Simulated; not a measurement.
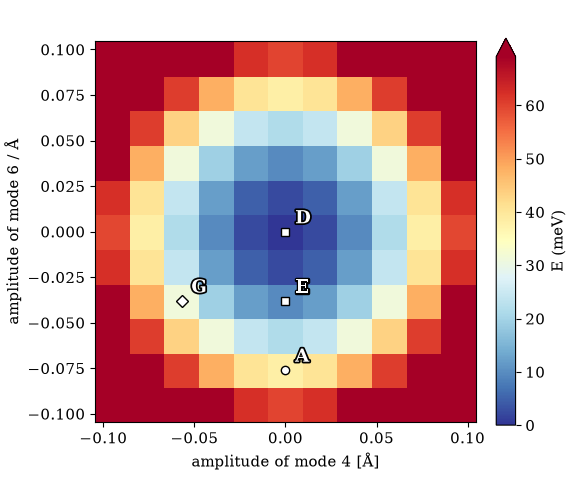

AlNi (P4/mmm, No. 123; 2 atoms in the cell). 
- The energy is mapped over two normal modes frozen in (zone-centre modes of the 2-atom cell of this scan).
- The first coordinate is: amplitude of mode 4 (302 cm⁻¹), largest displacement; the second: amplitude of mode 6 (302 cm⁻¹), largest displacement.
- Nothing is relaxed (the cell and all other modes fixed).
- The grid has 11 × 11 points; 36 points were computed and 85 follow by symmetry.
- Points are written as (first, second).
- All energies are given in meV per cell relative to the lowest grid point.
- The runs have no spin polarisation; a magnetic state may lie lower.
- Theory: DFT PBEsol, scalar-relativistic, plane waves, PAW. Settings: cutoff 520 eV, k-mesh 16×16×16, gaussian smearing 0.15 eV, no spin polarisation.

The picture shows one coloured cell a grid point, one colour for all values above the top of the scale, lettered points.

> Is G the lowest point of the computed grid?

No. G lies 31 meV above the lowest grid point, which is at (0.000 Å, 0.000 Å).

> What kind of point is each of A, D, E, G: minimum, saddle, maximum or slope?

A: on a slope; D: minimum; E: on a slope; G: on a slope. (In these two coordinates alone; a stationary point may lie a little off the grid point.)

PAW datasets: the set soft_1.

Cost: the run behind this (2 atoms in its input) needed 6.3 min of wall time on 4 threads of Intel Xeon 6975P-C (Granite Rapids). The command was `dft run input.yaml --threads 4 --pin off --max-ram 8192MiB --backend cpu --events-out ev --progress --plain --runs-dir out`. The host was shared with other jobs. The program was a development build.
